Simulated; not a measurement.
```xyz
9
Lattice="3.9333 0.0000 0.0000 0.0000 4.0077 0.0000 0.0000 0.0000 25.0747" Properties=species:S:1:pos:R:3 pbc="T T T"
Al    1.9666    0.0000    8.5001
Al    0.0000    2.0039    8.5001
Ti    0.0000    0.0000   10.3955
Al    1.9666    2.0039   10.6008
Al    0.0000    2.0039   12.5685
Ti    1.9666    0.0000   12.6469
Al    0.0000    0.0000   14.7073
Al    1.9666    2.0039   14.7231
O     1.9666    0.0000   15.1336
```

Relaxed with some atoms held in place (force components of up to 0.4 eV/Å remain on those); computed without spin polarisation.

All numbers below come from DFT PBE, scalar-relativistic, plane waves, PAW.

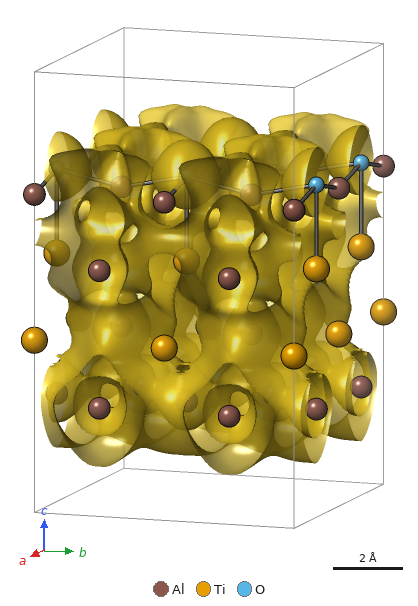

Ti$_{2}$Al$_{6}$O (slab). Isosurface of the electron localisation function at 0.55 (yellow), seen slightly off an axis. Core shells and regions of very low density are left out. Sticks mark near contacts.

What do the ELF domains correspond to?

Answer. The surface consists of one region on O in which the atom's valence shell and bonds are merged and sheets that run through the cell in two directions, counted in one cell of 9 atoms. Counts are for one cell; the picture repeats the cell along the surface. Profiles from the grid: Al–O (2.01 Å): the ELF peaks at about 0.80 in the valence shell of O, 0.6 Å from its nucleus, and is about 0.60 at the midpoint. Ti–O (2.49 Å): the ELF peaks at about 0.80 in the valence shell of O, 0.7 Å from its nucleus, and is about 0.10 at the midpoint: no shared electron pair shows on this line.

Does the calculation make it a metal, or give it a gap?

Answer. It has no gap at the Fermi level at this level of theory.

Cost: the PBE relaxation behind this (9 atoms in its input) took 67 s on one thread of Intel Xeon 6975P-C (Granite Rapids), with a peak memory of 0.64 GiB. The command was `dft run input.yaml --threads 1 --pin off --max-ram 2560MiB --backend cpu --events-out ev --progress --plain --runs-dir out`. The host was shared with other jobs. The program was a development build.
